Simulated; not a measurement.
**Li2ZrN2: band-structure calculation (part 2 of 2)**

The same run, continued: Li2ZrN2 (C2/m, 5 atoms in the cell); DFT, HSE06, plane waves, PAW, no spin polarisation; cutoff 420 eV, 6×6×4 k-mesh, fixed occupations. The structure derives from a Materials Project entry. The geometry comes from this level: r2SCAN (a point of a series of strains). It belongs to a series of runs on one base structure; here: uniaxial_x strain +1.6%.

Geometry of the input (Å; fractional positions):
```
3.3321  0.0000  0.0000
-1.6660  2.8397  0.0000
0.0000  0.0000  5.4279
Li 0.6668  0.3337  0.3842
Li 0.3332  0.6663  0.6158
Zr 0.0000  0.0000  0.0000
N  0.6665  0.3330  0.7780
N  0.3335  0.6670  0.2220
```

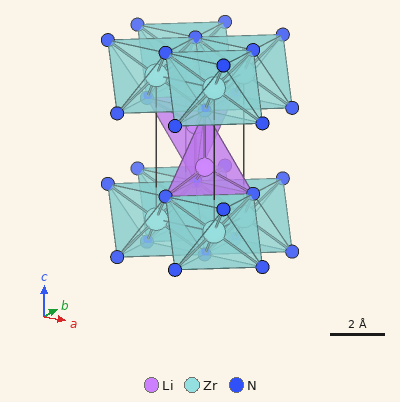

**Figure 1.** The structure as given in the input (polyhedral view of the cell of the calculation, seen slightly off an axis; polyhedra are completed across the faces of the cell). An atom can appear more than once, as a periodic image.

## The program's output, continued
```
SCF iter   1: F=—  HF=-5369.293714 eV  |F-HF|=—  |Δ(HF+E_count)|=         —  Δρ=1.01e-2  dr2=1.05e-1  ethr=7.44e-6  ⟨swp⟩=6.0  Hψ=4176  notcnv=0
preconditioner: auto → none  [insulator: Δε(μ)=2.918 eV  Ē_g=11.561 eV  n_scr=10 (ndim 8)  ℏωp=20.7 eV  f_vac=0.000]
SCF iter   2: F=—  HF=-5369.273479 eV  |F-HF|=—  |Δ(HF+E_count)|=   2.02e-2  Δρ=8.42e-3  dr2=5.21e-2  ethr=7.44e-6  ⟨swp⟩=5.0  Hψ=3673  notcnv=0
SCF iter   3: F=—  HF=-5369.262747 eV  |F-HF|=—  |Δ(HF+E_count)|=   1.07e-2  Δρ=2.45e-3  dr2=4.16e-3  ethr=7.44e-6  ⟨swp⟩=4.0  Hψ=3195  notcnv=0
SCF iter   4: F=—  HF=-5369.275140 eV  |F-HF|=—  |Δ(HF+E_count)|=   1.24e-2  Δρ=1.52e-3  dr2=1.64e-3  ethr=7.44e-6  ⟨swp⟩=3.0  Hψ=2716  notcnv=0
iter 5 solved again at ethr=1.48e-7 eV; its pass at ethr=5.51e-6 eV (dr2=4.14e-5 eV) is discarded
SCF iter   5: F=—  HF=-5369.274698 eV  |F-HF|=—  |Δ(HF+E_count)|=   4.42e-4  Δρ=4.07e-4  dr2=5.83e-5  ethr=1.48e-7  ⟨swp⟩=3.0  Hψ=4299  notcnv=0
SCF iter   6: F=—  HF=-5369.274838 eV  |F-HF|=—  |Δ(HF+E_count)|=   1.40e-4  Δρ=1.55e-4  dr2=1.00e-5  ethr=1.48e-7  ⟨swp⟩=3.4  Hψ=2743  notcnv=0
SCF iter   7: F=-5369.274838 eV  HF=-5369.274836 eV  |F-HF|=1.75e-6  |Δ(HF+E_count)|=   1.92e-6  Δρ=2.21e-5  dr2=7.90e-7  ethr=3.33e-8  ⟨swp⟩=2.9  Hψ=2057  notcnv=0
SCF 2 stopped early in 7 iterations: F = -5369.274838 eV  dr2 = 7.90e-7
  Residual-converged pass: ⟨swp⟩=3.5  Hψ=2426  notcnv=0  max |occ|·‖R‖ = 6.7e-6 eV (tolerance 6.7e-6 eV)  dr2=7.83e-7  dr2_onsite=3.37e-8  max |Δocc| = 0.0e0
hybrid outer 1: dexx = +1.461e-2 eV, tail = 1.53e-5 eV
Exchange kernel: α = 0.2500, screened, ω = 0.2079 Å⁻¹, Wigner–Seitz truncation, v(0) = 1045.0664 eV·Å³, q-mesh 6×6×4, nearest image of the exchange supercell L = 19.75 Å, pair-density grid 20×20×27, without the augmentation charges, whose exchange is taken in its separable form by FFT convolution over the k-point mesh (sized by the pseudopotential files, 20×20×40 at the most), smooth part of the exact exchange by density-matrix convolution
Frozen-core exchange: fock
SCF iter   1: F=—  HF=-5369.274785 eV  |F-HF|=—  |Δ(HF+E_count)|=         —  Δρ=3.70e-5  dr2=8.23e-7  ethr=2.74e-7  ⟨swp⟩=3.0  Hψ=2189  notcnv=0
preconditioner: auto → none  [insulator: Δε(μ)=2.778 eV  Ē_g=11.416 eV  n_scr=10 (ndim 8)  ℏωp=20.7 eV  f_vac=0.000]
SCF iter   2: F=—  HF=-5369.274785 eV  |F-HF|=—  |Δ(HF+E_count)|=   6.16e-9  Δρ=1.31e-5  dr2=5.35e-8  ethr=2.45e-9  ⟨swp⟩=4.0  Hψ=2875  notcnv=0
SCF iter   3: F=—  HF=-5369.274786 eV  |F-HF|=—  |Δ(HF+E_count)|=   1.60e-7  Δρ=5.87e-6  dr2=1.33e-8  ethr=1.21e-10  ⟨swp⟩=4.7  Hψ=2865  notcnv=0  defer=8
SCF iter   4: F=-5369.274786 eV  HF=-5369.274786 eV  |F-HF|=1.44e-10  |Δ(HF+E_count)|=   1.96e-9  Δρ=1.34e-6  dr2=6.92e-10  ethr=4.36e-11  ⟨swp⟩=3.0  Hψ=2113  notcnv=0
SCF 3 converged in 4 iterations: F = -5369.274786 eV  dr2 = 6.92e-10
  Residual-converged pass: ⟨swp⟩=3.0  Hψ=2350  notcnv=0  max |occ|·‖R‖ = 5.9e-7 eV (tolerance 7.0e-7 eV)  dr2=7.08e-10  dr2_onsite=7.50e-11  max |Δocc| = 0.0e0
hybrid outer 2: dexx = +2.145e-7 eV, tail = 5.41e-9 eV, Δε = 1.14e-3 eV (about 2.19e-5 eV left of the loop's levels), ΔF = 3.12e-4 eV/Å (tail 7.41e-5)
NSCF: frozen V_eff on 6 k-points
hybrid SCF converged: 2 outer / 11 inner (+2 warm-up), last move |dexx| = 2.15e-7 eV, tail = 5.41e-9 eV
Stability not checked: this state was not tested for a lower state beside it, because the functional holds exact exchange (a hybrid, or Hartree-Fock), whose exchange loop this test does not read (fock_operator; see scf.lower_state_search)
Free energy (F): -5369.274786 eV
Frozen-core exchange: fock
Harris-Foulkes:  -5369.274786 eV  (|F-HF|=1.44e-10)
Internal energy: -5369.274786 eV  (E = F + TS)
E sigma→0 (E₀):  -5369.274786 eV
Fermi energy:    8.766889 eV
--- Per-component energies (eV) ---
  E_band       = -299.240109
  E_kinetic    = 641.406777
  E_local      = -1322.781307  (includes V_loc(G=0)·N_el)
  E_nonlocal   = 97.672230
  E_hartree    = 427.997063
  E_xc         = -247.345578
  E_vxc        = -300.481300  (∫ρ·V_xc dr)
  E_exx        = -81.490355  (= α·E_x^exact, valence–valence)
  E_paw        = -3228.882827  (= ΣΔE_a)
  E_vpaw       = -108.070132  (= ΣTr[D̂ρ^β])
  E_aug_tail   = 0.000220  (compensation charges beyond the density's cutoff)
  E_ewald      = -1655.412616
  E_core_change = -0.438393  (= ΣΔE_core)
  E_smearing   = -0.000000  (= −TS)
  E_closure    = 0.000001  (closes the sum)
  Σ components = -5369.274786   (vs F -5369.274786, Δ=9.09e-13)
--- Forces (eV/Å), atoms counted from 1 ---
  atom   1  Li     0.00000000    -0.00103893    -0.00042469
  atom   2  Li    -0.00000000     0.00103893     0.00042469
  atom   3  Zr     0.00000000     0.00000000     0.00000000
  atom   4  N     -0.00000000     0.00743659     0.18815917
  atom   5  N      0.00000000    -0.00743659    -0.18815917
  max |Σ_I F_I| component: 2.78e-17 eV/Å
--- Stress (GPa, compression-positive) ---
       -8.084308      -0.000000       0.000000
       -0.000000      -3.428442      -0.453751
        0.000000      -0.453751      -2.717741
  P = ⅓ Tr σ = -4.7435 GPa (-47.435 kbar)
--- Band table (eV; the first three rows and the last of 47) ---
  k-point 0: bands = ["-42.4841", "-38.5669", "-38.3932", "-19.3465", "-18.8132", "-18.8052", "-6.1932", "-4.4782", "3.8109", "5.6364", "5.7404", "8.3551", "8.6996", "8.7669", "12.7591", "12.8700", "13.6444", "14.7681", "16.6675"]
  k-point 1: bands = ["-42.4840", "-38.5678", "-38.3925", "-19.3464", "-18.8132", "-18.8052", "-6.1489", "-4.5633", "4.2512", "5.6781", "5.7821", "7.5913", "8.5879", "8.6551", "12.7143", "12.8300", "13.9026", "15.3998", "17.0023"]
  k-point 2: bands = ["-42.4839", "-38.5687", "-38.3918", "-19.3464", "-18.8131", "-18.8052", "-6.1002", "-4.6515", "4.9513", "5.7222", "5.8262", "6.6208", "8.4763", "8.5444", "12.6695", "12.7892", "14.1473", "16.5222", "16.8942"]
  k-point 46: bands = ["-42.4029", "-38.5029", "-38.4424", "-19.5249", "-19.1491", "-19.1023", "-5.2399", "-4.6824", "4.5080", "5.4181", "6.1034", "6.2601", "6.7024", "7.4793", "12.5500", "14.1618", "14.9730", "16.0333", "17.7476"]
```

## File bands.tsv
```
# k_distance	band_0	band_1	band_2	band_3	band_4	band_5	band_6	band_7	band_8	band_9	band_10	band_11	band_12	band_13	band_14	band_15	band_16	band_17	band_18
# fermi_ev = 8.766889
# lock_threshold_ev = 1e-6
# [0, 0, 0] at k_distance = 0.000000
# [0.5, 0, 0] at k_distance = 1.093121
# [0.3333333333, 0.3333333333, 0] at k_distance = 1.729325
# [0, 0, 0.5] at k_distance = 3.127187
# [0.5, 0, 0.5] at k_distance = 4.220307
# [0.3333333333, 0.3333333333, 0.5] at k_distance = 4.856512
# levels_relative_to = fermi_ev
# free_energy_ev = -5369.274786
# largest_residual_norms_ev = 4.135e-4 2.069e-4 2.327e-4 1.614e-4 1.681e-4 2.274e-4 1.504e-4 1.613e-4 6.292e-4 6.547e-4 1.740e-3 7.836e-4 1.169e-3 1.134e-3 1.476e-3 1.598e-3 1.118e-3 1.036e-3 1.850e-3
0.000000	-51.250939	-47.333806	-47.160113	-28.113386	-27.580089	-27.572118	-14.960132	-13.245069	-4.955993	-3.130458	-3.026459	-0.411767	-0.067242	0.000000	3.992216	4.103156	4.877511	6.001238	7.900660
1.093121	-51.169755	-47.269885	-47.209210	-28.409043	-27.911898	-27.740372	-14.262479	-13.182746	-4.880605	-3.075512	-2.668264	-2.611230	-1.478858	-1.225047	2.895599	6.266767	6.536770	7.773620	9.396751
1.729325	-51.157514	-47.240312	-47.236539	-28.166753	-28.140135	-27.885924	-13.688732	-13.646860	-3.889716	-3.483238	-3.450051	-2.346461	-2.240877	-1.295614	4.120904	5.686010	5.784974	8.442258	8.552547
3.127187	-51.250773	-47.335583	-47.158684	-28.113268	-27.580017	-27.572057	-14.867116	-13.418384	-3.815547	-3.044646	-2.940725	-2.146063	-0.290549	-0.222471	3.902572	4.022309	5.380421	7.755322	8.127271
4.220307	-51.169727	-47.269637	-47.209515	-28.409577	-27.913423	-27.740375	-14.280780	-13.157139	-4.769022	-3.231098	-2.961932	-2.713553	-0.854693	-0.782031	2.778320	5.659226	6.284244	6.540537	8.520557
4.856512	-51.157505	-47.240324	-47.236553	-28.167000	-28.140377	-27.887688	-13.693435	-13.652311	-3.546086	-3.522541	-3.050734	-2.393481	-2.123325	-2.039489	4.711955	5.274864	5.347809	7.067244	9.162158
```

## File rho_z.tsv
```
# z_ang	rho[e/angstrom^3]
# format = dft-planar-average/11
# lattice	3.332092722	0.000000000	0.000000000
# lattice	-1.666046361	2.839674222	0.000000000
# lattice	0.000000000	0.000000000	5.427917365
# sites	5
# site	3	1.666046361	0.947473406	2.085285392
# site	3	-0.000000000	1.892200816	3.342631973
# site	40	0.000000000	0.000000000	0.000000000
# site	7	1.666046361	0.945505259	4.222941500
# site	7	-0.000000000	1.894168964	1.204975865
0.000000	9.156796e-1
0.135698	9.079296e-1
0.271396	8.719991e-1
0.407094	7.944464e-1
0.542792	6.950309e-1
0.678490	6.201314e-1
0.814188	5.994314e-1
0.949886	6.172263e-1
1.085583	6.348521e-1
1.221281	6.273025e-1
1.356979	5.870192e-1
1.492677	5.163846e-1
1.628375	4.491776e-1
1.764073	4.380430e-1
1.899771	4.822246e-1
2.035469	5.104477e-1
2.171167	4.546864e-1
2.306865	3.218073e-1
2.442563	1.823759e-1
2.578261	9.807247e-2
2.713959	7.430835e-2
2.849657	9.807247e-2
2.985355	1.823759e-1
3.121052	3.218073e-1
3.256750	4.546864e-1
3.392448	5.104477e-1
3.528146	4.822246e-1
3.663844	4.380430e-1
3.799542	4.491776e-1
3.935240	5.163846e-1
4.070938	5.870192e-1
4.206636	6.273025e-1
4.342334	6.348521e-1
4.478032	6.172263e-1
4.613730	5.994314e-1
4.749428	6.201314e-1
4.885126	6.950309e-1
5.020824	7.944464e-1
5.156521	8.719991e-1
5.292219	9.079296e-1
```

## File v_z.tsv
```
# z_ang	v_es[eV]	v_tot[eV]
# format = dft-planar-average/11
# xc	hse06
# density_cutoff_ev	1680
# datasets	Li=:simpson_from_first_knot:soft:fock	Zr=:simpson_from_first_knot:soft:fock:shift=0	N=:simpson_from_first_knot:soft:fock:shift=0
# lattice	3.332092722	0.000000000	0.000000000
# lattice	-1.666046361	2.839674222	0.000000000
# lattice	0.000000000	0.000000000	5.427917365
# sites	5
# site	3	1.666046361	0.947473406	2.085285392
# site	3	-0.000000000	1.892200816	3.342631973
# site	40	0.000000000	0.000000000	0.000000000
# site	7	1.666046361	0.945505259	4.222941500
# site	7	-0.000000000	1.894168964	1.204975865
0.000000	-7.085730e0	-1.779615e1
0.135698	-6.527869e0	-1.721974e1
0.271396	-4.973616e0	-1.559742e1
0.407094	-2.676081e0	-1.318159e1
0.542792	-3.080062e-1	-1.065261e1
0.678490	1.413398e0	-8.750521e0
0.814188	2.272546e0	-7.694788e0
0.949886	2.458852e0	-7.316009e0
1.085583	2.525268e0	-7.110413e0
1.221281	2.965027e0	-6.540505e0
1.356979	3.892937e0	-5.406141e0
1.492677	5.033736e0	-4.001369e0
1.628375	6.181928e0	-2.572946e0
1.764073	7.100987e0	-1.334304e0
1.899771	7.520485e0	-5.374523e-1
2.035469	7.470025e0	-1.375762e-1
2.171167	7.459085e0	3.326331e-1
2.306865	7.731021e0	1.141283e0
2.442563	8.191806e0	2.117840e0
2.578261	8.720107e0	2.924628e0
2.713959	8.962349e0	3.230398e0
2.849657	8.720107e0	2.924628e0
2.985355	8.191806e0	2.117840e0
3.121052	7.731021e0	1.141283e0
3.256750	7.459085e0	3.326331e-1
3.392448	7.470025e0	-1.375762e-1
3.528146	7.520485e0	-5.374523e-1
3.663844	7.100987e0	-1.334304e0
3.799542	6.181928e0	-2.572946e0
3.935240	5.033736e0	-4.001369e0
4.070938	3.892937e0	-5.406141e0
4.206636	2.965027e0	-6.540505e0
4.342334	2.525268e0	-7.110413e0
4.478032	2.458852e0	-7.316009e0
4.613730	2.272546e0	-7.694788e0
4.749428	1.413398e0	-8.750521e0
4.885126	-3.080062e-1	-1.065261e1
5.020824	-2.676081e0	-1.318159e1
5.156521	-4.973616e0	-1.559742e1
5.292219	-6.527869e0	-1.721974e1
```

## Summary

- outcome: converged
- space group (tolerance 0.01 Å): C2/m (12)
- electrons treated: 28
- free energy: −5369.2748 eV
- Fermi energy: 8.767 eV
- gap on the k-point mesh: 2.78 eV
- pressure: −4.74 GPa
- largest force (length of the vector): 0.188 eV/Å
- hardware: 4 threads of Arm Neoverse V1, 24 GiB of memory available, shared host
- wall time: 50 s (CPU time 2.8 min)
- peak memory: 2 GiB

Warnings of the run: the exchange loop's threshold is looser than advised for the stress; the SCF threshold is looser than advised for the printed stress.
